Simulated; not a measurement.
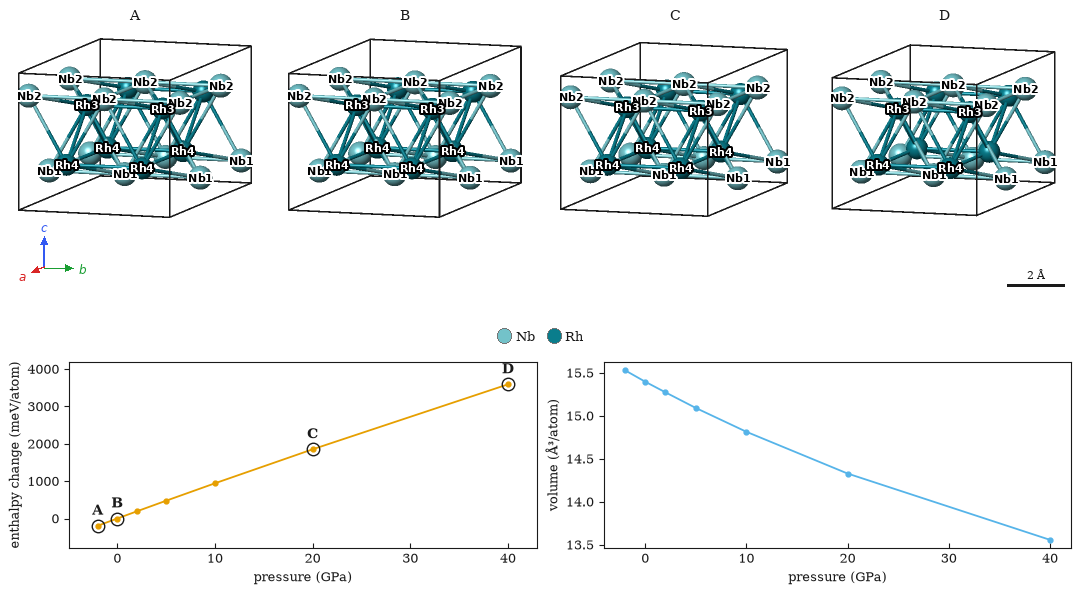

Members of a series of calculations on crystalline NbRh (set up in Pmma), marked on the first curve. A ball-and-stick model of the cell of the calculation, repeated to show the pattern, seen slightly off an axis.

Theory: DFT PBEsol, scalar-relativistic, plane waves, PAW. Set-up: plane-wave cutoff 420 eV; k-point mesh 10 × 16 × 10; occupations gaussian; smearing width 0.1 eV; no spin polarisation.

Describe the series.

The structure is relaxed at several pressures. A (pressure −2.0 GPa): enthalpy change −193 meV/atom, volume 15.53 Å³ per atom. B (pressure 0.0 GPa): enthalpy change 0.0 meV/atom, volume 15.40 Å³ per atom. C (pressure 20.0 GPa): enthalpy change 1851 meV/atom, volume 14.33 Å³ per atom. D (pressure 40.0 GPa): enthalpy change 3589 meV/atom, volume 13.56 Å³ per atom. The rest compares A with D. The drawn cell changes as follows: a 9.059 → 8.659 Å (−4.4 %), b 5.622 → 5.373 Å (−4.4 %), c 4.879 → 4.662 Å (−4.5 %); the volume changes by −12.7 %. Among the bonded contacts that change: Nb–Nb 2.962 → 2.787 Å, Rh–Rh 2.908 → 2.755 Å, Nb–Rh 2.852 → 2.712 Å.

Run times: 7 of the runs behind this (inputs of 4 atoms) needed 65 s to 1.8 min of wall time each (median 80 s), on one thread of Intel Xeon 6975P-C (Granite Rapids) or virtual AMD Turin (Zen 5). For example: PBEsol cell relaxation, 1.8 min. The hosts were shared with other jobs. The program was a development build.
